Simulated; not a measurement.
```yaml
crystal:
  lattice:
    - [4.97559, 0.00000, 0.00000]
    - [0.00000, 4.97559, 0.00000]
    - [0.00000, 0.00000, 6.90089]
  atoms:
    - { symbol: Si, position: [0.80325, 0.80325, 0.50000] }
    - { symbol: Si, position: [0.69675, 0.30325, 0.25000] }
    - { symbol: Si, position: [0.30325, 0.69675, 0.75000] }
    - { symbol: Si, position: [0.19675, 0.19675, 0.00000] }
    - { symbol: O, position: [0.76176, 0.11039, 0.43204] }
    - { symbol: O, position: [0.88961, 0.23824, 0.06796] }
    - { symbol: O, position: [0.11039, 0.76176, 0.56796] }
    - { symbol: O, position: [0.26176, 0.38961, 0.81796] }
    - { symbol: O, position: [0.23824, 0.88961, 0.93204] }
    - { symbol: O, position: [0.73824, 0.61039, 0.31796] }
    - { symbol: O, position: [0.38961, 0.26176, 0.18204] }
    - { symbol: O, position: [0.61039, 0.73824, 0.68204] }
```

Space group P4₃2₁2; a structure from a database of computed crystals, not necessarily the ambient phase.

Level of theory: Kohn-Sham DFT of a periodic cell, HSE06, built-in PAW.

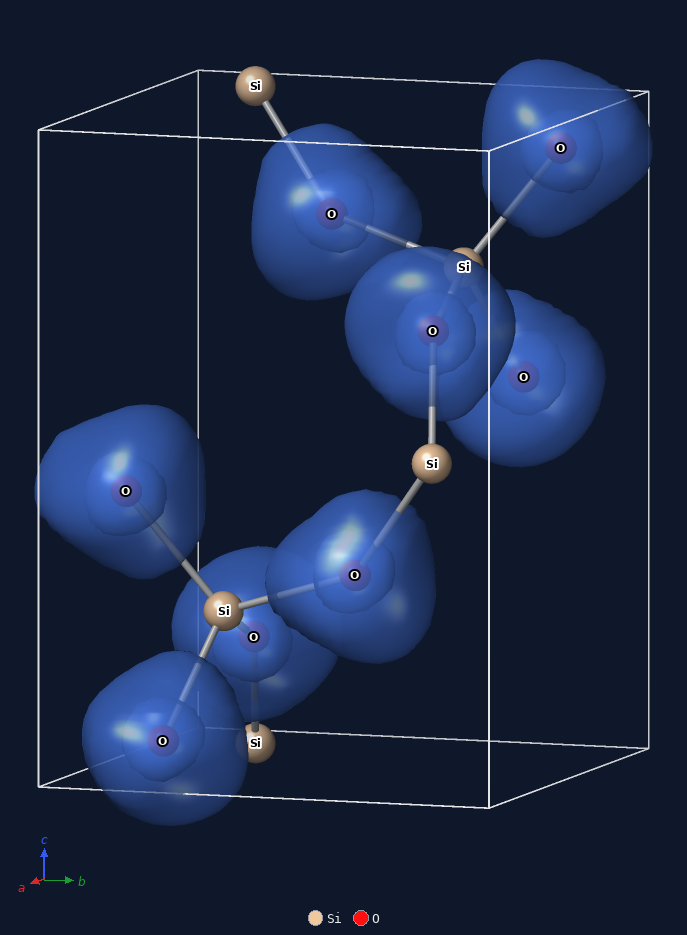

SiO2. Isosurface of the ELF at 0.75 (blue), seen slightly off an axis. Only the valence region is drawn (cores and ρ < 0.01 e/Å³ removed). Sticks mark near contacts.

Core electrons are frozen (PAW), and the valence fields are smoothed inside the atomic spheres.

**What do the ELF domains correspond to?**

The surface consists of eight regions on O in which the atom's valence shell and bonds are merged, counted in one cell of 12 atoms. Any copies at cell faces, edges or corners count once. Profiles from the grid: Si–O (1.61 Å): the ELF peaks at about 0.85 between the atoms, as expected for a polar covalent bond.

**Does the calculation make it a metal, or give it a gap?**

It is gapped, with a Kohn–Sham gap of 7.5 eV on the k-point mesh, an upper bound to the gap of this method.

Run time: the HSE06 single point behind this (12 atoms in its input) took 23 s (wall time) on one NVIDIA H100 GPU, with 2 threads of AMD EPYC 7R13 (Zen 3). The host was shared, and the program was a development build.
